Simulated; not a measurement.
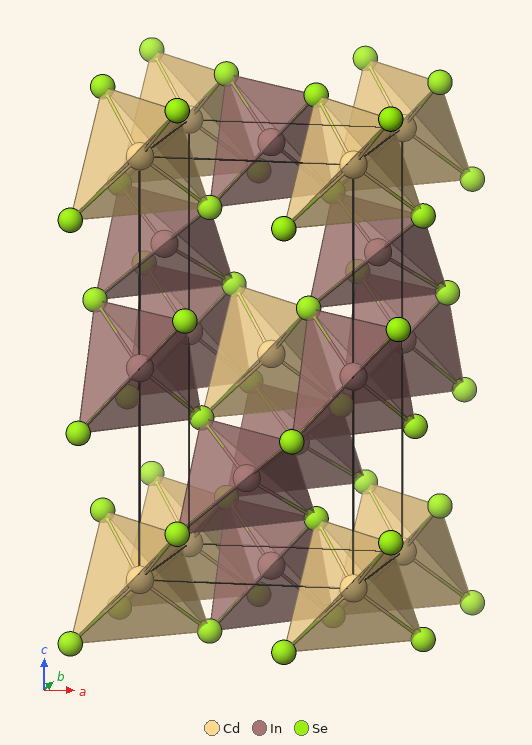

The image is a polyhedral drawing of a crystal, viewed slightly off an axis. One conventional unit cell is outlined, and atoms on its boundary appear in each equivalent place. Some atoms of the next cells are drawn as well.

CdIn$_{2}$Se$_{4}$, space group I-4 (No. 82), a = 5.941 Å, b = 5.941 Å, c = 11.659 Å, α = 90.00°, β = 90.00°, γ = 90.00°. The starting point was a structure listed in the Materials Project. Earlier steps of the study may have refined or changed the cell and positions. It went into a calculation with the program.

This one geometry was computed with an electronic-structure code (DFT, plane waves, PAW) at six levels of theory: r2SCAN, LDA, PBE, HSE06, PBE with spin-orbit coupling and PBE0. It was relaxed beforehand with r2SCAN.

**Which level gives the highest pressure at this volume, and what does that say about its equilibrium volume?**

Highest: PBE (1.7 GPa) and PBE with spin-orbit coupling (1.7 GPa), which points to the largest equilibrium volume. Lowest, with the smallest volume: LDA (-2.5 GPa). Levels within 0.5 GPa of each other can't be told apart.

**How does the band gap change with the level of theory?**

LDA: a gap of 0.81 eV, direct; PBE with spin-orbit coupling: a gap of 0.91 eV, direct; PBE: a gap of 1.03 eV, direct; r2SCAN: a gap of 1.46 eV, direct; HSE06: a gap of 1.87 eV, direct; PBE0: a gap of 2.48 eV, direct.

**Collect the results in a table.**

| level | cutoff (eV) | k-mesh of the run's cell | gap (eV) | pressure (GPa) |
| --- | --- | --- | --- | --- |
| r2SCAN | 500 | 6×6×6 | 1.46 | 0.0 |
| LDA | 420 | 6×6×6 | 0.81 | -2.5 |
| PBE | 420 | 6×6×6 | 1.03 | 1.7 |
| HSE06 | 420 | 4×4×4 | 1.87 | 0.0 |
| PBE with spin-orbit coupling | 420 | 6×6×6 | 0.91 | 1.7 |
| PBE0 | 420 | 4×4×4 | 2.48 | -0.1 |

Gaps are taken on the k-mesh, the band path or extra points of each run.

Time and hardware: 6 timed runs behind this (inputs of 7 atoms) took 27 s to 3.7 min of wall time each (median 39 s), on 2 threads of AMD EPYC 7R13 (Zen 3), plus one NVIDIA H100 GPU for 3 of the runs. Among them: LDA single point, 27 s on 2 threads; r2SCAN single point, 35 s on 2 threads; PBE band structure, 42 s on 2 threads; PBE0 single point, 2.5 min on one NVIDIA H100 GPU, with 2 threads; HSE06 single point, 3.7 min on one NVIDIA H100 GPU, with 2 threads. This isn't a like-for-like benchmark. The hosts were shared, and the program was a development build.
